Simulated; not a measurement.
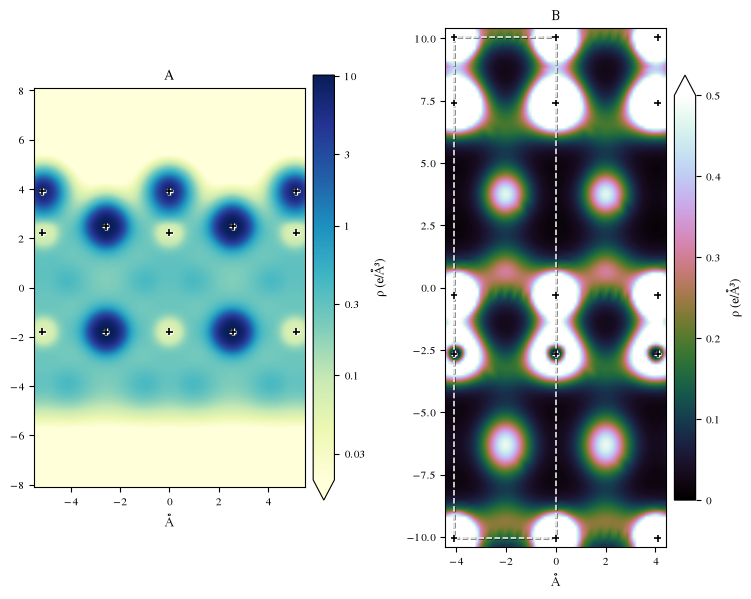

The valence electron density of 2 systems, each on a plane through atoms (crosses mark nuclei in the plane).

Theory: DFT PBEsol, scalar-relativistic, plane waves, PAW.

System 1: Ga$_{2}$SbP, the (100) plane of the conventional cell. Space group R3m.

System 2: Al$_{4}$Ru$_{4}$O (slab), the (11̄0) plane of the calculation cell, a cut from vacuum to vacuum. Relaxed with some atoms or directions held in place (force components of up to 0.3 eV/Å remain); computed without spin polarisation.

```
CELL_PARAMETERS angstrom
2.97641 0.00000 0.00000
0.00000 4.20928 0.00000
0.00000 0.00000 25.31391
ATOMIC_POSITIONS crystal
Al 0.00000 0.50000 0.33578
Ru 0.50000 0.00000 0.33578
Al 0.00000 0.00000 0.41893
Ru 0.50000 0.50000 0.41893
Al 0.00000 0.50000 0.50378
Ru 0.50000 0.00000 0.50035
Al 0.00000 0.00000 0.57748
Ru 0.50000 0.50000 0.58836
O 0.00000 0.00000 0.64398
```

Q: Which map belongs to which system?

A: Panel A is system 2, Al$_{4}$Ru$_{4}$O: the plane holds Al, Ru and O. Al–O (1.68 Å): ρ at the midpoint is about 0.92 e/Å³. Panel B is system 1, Ga$_{2}$SbP: the plane holds Ga, Sb and P. Ga–P (2.35 Å): the density is about 0.55 e/Å³ at the midpoint.

Wall times: PBEsol cell relaxation (4 atoms), 1.9 min on 2 threads of Arm Neoverse V2; PBEsol relaxation (9 atoms), 2.7 min on 2 threads of Intel Xeon Platinum 8259CL (Skylake/Cascade Lake). The times give a sense of scale, and aren't a controlled comparison. The hosts were shared with other jobs. The program was a development build.
